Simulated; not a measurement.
A periodic structure is given below.

```cif
data_structure
_symmetry_space_group_name_H-M 'I 4/m m m'
_symmetry_Int_Tables_number 139
_cell_length_a 4.1323
_cell_length_b 4.1323
_cell_length_c 7.5190
_cell_angle_alpha 90.000
_cell_angle_beta 90.000
_cell_angle_gamma 90.000
_cell_volume 128.39
loop_
_atom_site_label
_atom_site_type_symbol
_atom_site_symmetry_multiplicity
_atom_site_Wyckoff_symbol
_atom_site_fract_x
_atom_site_fract_y
_atom_site_fract_z
_atom_site_occupancy
In1 In 2 a 0.00000 0.00000 0.00000 1
Pd1 Pd 4 d 0.00000 0.50000 0.25000 1
Pd2 Pd 2 b 0.50000 0.50000 0.00000 1
```

> Say what kind of structure these coordinates give.

It has the composition InPd$_{3}$. The structure has I4/mmm (No. 139) symmetry and a body-centred tetragonal lattice. The cell has 8 atoms, namely 2 In, 6 Pd. Each In atom has twelve Pd in a cuboctahedral arrangement at 2.79 to 2.92 Å around it. Around each Pd lie eight Pd and four In in a cuboctahedral arrangement (2.79 to 2.92 Å to Pd, 2.79 to 2.92 Å to In). The bonds build a three-dimensional framework.

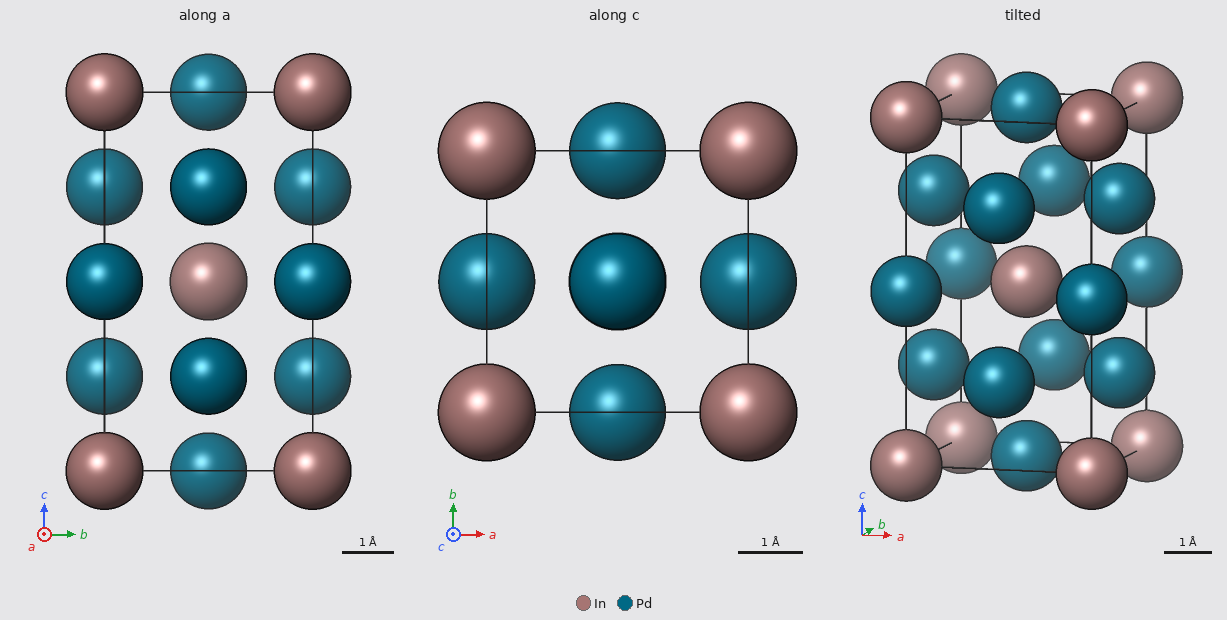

The crystal in a spheres-only representation, seen along the a axis, along the c axis and slightly off an axis. The conventional unit cell is outlined; an atom on or near a face, edge or corner is repeated at each equivalent position. Colours: indium brown, palladium blue.

Origin of the cell: a structure listed in the Materials Project. Earlier steps of the study may have refined or changed the cell and positions. A calculation with the program used it as input.

The PBE single point behind this (4 atoms in its input) took 1.1 s (wall time) on 2 threads of Intel Xeon Platinum 8581C (Emerald Rapids), with a peak memory of 0.43 GiB. Command: `dft run input.yaml --threads 2 --pin off --max-ram 5120MiB --backend cpu --events-out ev --progress --plain --runs-dir out`. The host was shared, and the program was a development build.
